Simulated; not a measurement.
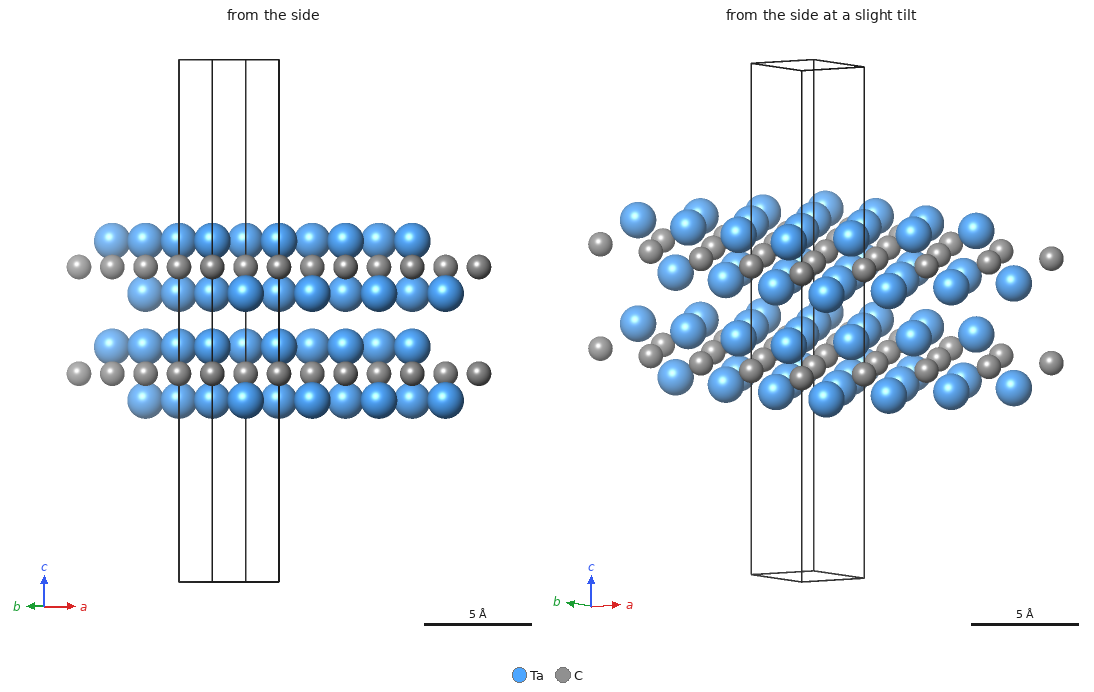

A spheres-only picture of a periodic slab, seen from the side and from the side at a slight tilt. The surface normal points up in side views; the box is the simulation cell. 4×4 cells are drawn in the plane, with atoms at the edges repeated.

The cell holds 4 Ta, 2 C. The slab was cut from bulk Ta2C (P-3m1).

Name the terminations.

The top face ends in Ta, the bottom face in Ta. The two faces are alike.

What is the thickness of the slab?

About 7 Å from the lowest to the highest atom, with about 17 Å of vacuum to the next image.

Count the planes and say what each contains, starting at the top.

Six planes: Ta / C / Ta / Ta / C / Ta.

Index the surface.

(0 0 1).

Theory: DFT PBE, scalar-relativistic, plane waves, PAW. Numerical settings: wavefunction cutoff 420 eV, the zone sampled with 9×9×1 points, Gaussian smearing of 0.1 eV, no spin polarisation.

Give the work function of each face.

4.77 eV on both faces.

Provenance: a structure based on an entry of the Crystallography Open Database, from which, or from its relaxed cell, a slab was cut. The atoms were relaxed in a fixed cell with the program, DFT PBE, scalar-relativistic, plane waves, PAW, but for three held in place.

Some atoms or directions were held in place while the rest relaxed, and force components of up to 0.7 eV/Å remain.

A run of the PBE relaxation behind this (6 atoms in its input) took 23 s on one thread of Intel Xeon 6975P-C (Granite Rapids), with a peak memory of 0.5 GiB. Launch command: `dft run input.yaml --threads 1 --pin off --max-ram 2560MiB --backend cpu --events-out ev --progress --plain --runs-dir out`. The host was shared, so the time is rough. The program was a development build.
